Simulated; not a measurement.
Consider KClO₃.

```
CELL_PARAMETERS angstrom
5.74530 0.00000 0.00000
-2.87265 4.97558 0.00000
0.00000 0.00000 8.98166
ATOMIC_POSITIONS crystal
K 0.66667 0.33333 0.31480
K 0.33333 0.66667 0.64813
K 0.00000 0.00000 0.98146
Cl 0.33333 0.66667 0.15580
Cl 0.00000 0.00000 0.48914
Cl 0.66667 0.33333 0.82247
O 0.19463 0.38926 0.21812
O 0.86130 0.72259 0.55146
O 0.52796 0.05593 0.88479
O 0.19463 0.80537 0.21812
O 0.86130 0.13870 0.55146
O 0.52796 0.47204 0.88479
O 0.61074 0.80537 0.21812
O 0.27741 0.13870 0.55146
O 0.94407 0.47204 0.88479
```

Space group R3m; a cell that goes back to a database of computed crystals (as listed there, or changed since), not necessarily the ambient phase; not relaxed (largest force 1.1 eV/Å); computed pressure about 3 GPa in this cell.

The calculation used an electronic-structure code, Kohn-Sham DFT of a periodic cell, PBE, built-in PAW.

Question: What will maps of the valence pseudo-density and electron localisation function show?

Answer: Cl–O (1.49 Å): ρ at the midpoint is about 2.4 e/Å³; the ELF peaks at about 0.80 between the atoms: a covalent bond.
K–O (2.88 Å): the density is about 0.08 e/Å³ at the midpoint; the ELF is about 0.05 at the midpoint; a largely ionic contact.

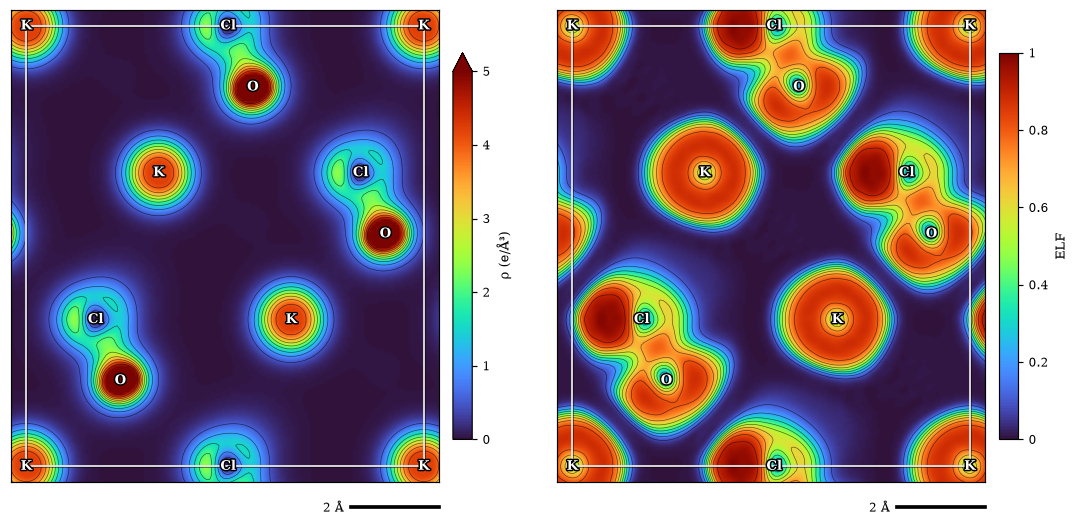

Computed valence pseudo-density and electron localisation function on the (110) plane of the conventional cell, in this order. 

Core electrons are frozen (PAW), and the valence fields are smoothed inside the atomic spheres.

Timing: the PBE single point behind this (5 atoms in its input) needed 4 s on 2 threads of Intel Xeon Platinum 8259CL (Skylake/Cascade Lake), with a peak memory of 0.52 GiB. Command: `dft run input.yaml --threads 2 --pin off --max-ram 5120MiB --backend cpu --events-out ev --progress --plain --runs-dir out`. The host was shared, and the program was a development build.
